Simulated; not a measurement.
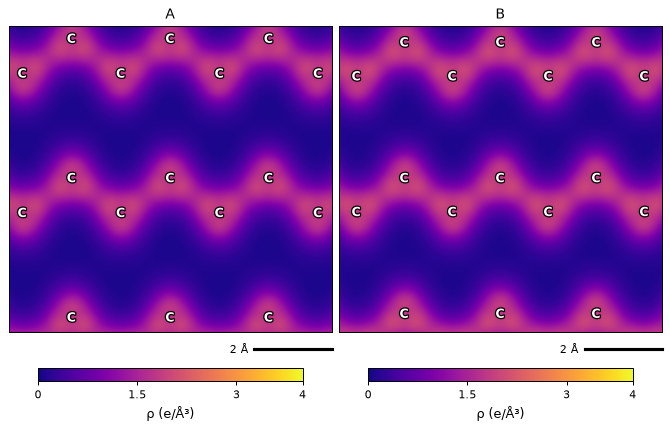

C. The valence charge density (pseudo) of two cells that differ in size, on the (011̄) plane of each (indices in the axes of the calculation cell), at one length scale and on one colour scale: A has 5.9 Å³ an atom and B 5.4.

Computed with Kohn-Sham DFT of a periodic cell, PBE, built-in PAW.

In a PAW calculation such maps are meaningful between the atoms, not at the nuclei.

The larger cell:

```yaml
crystal:
  lattice:
    - [0.00000, 1.80684, 1.80684]
    - [1.80684, 0.00000, 1.80684]
    - [1.80684, 1.80684, 0.00000]
  atoms:
    - { symbol: C, position: [0.75000, 0.75000, 0.75000] }
    - { symbol: C, position: [0.50000, 0.50000, 0.50000] }
```

The smaller cell: a = 2.488 Å, b = 2.488 Å, c = 2.488 Å, α = 60.00°, β = 60.00°, γ = 60.00°.

**What changes from the larger cell to the smaller?**

From the larger cell to the smaller, the shortest C–C contact goes from 1.56 to 1.52 Å, and the density at its midpoint from 1.6 to 1.7 e/Å³; the pressure goes from −14 to 21 GPa; the Kohn–Sham gap goes from 4.1 eV to 4.2 eV.

Timing: of two timed runs behind this (PBE single point; inputs of 2 atoms), the shorter took 0.46 s of wall time and the longer 0.47 s, on 2 threads of Intel Xeon at 2.6 GHz (Ice Lake). The hosts were shared, so the times are rough. The program was a development build.
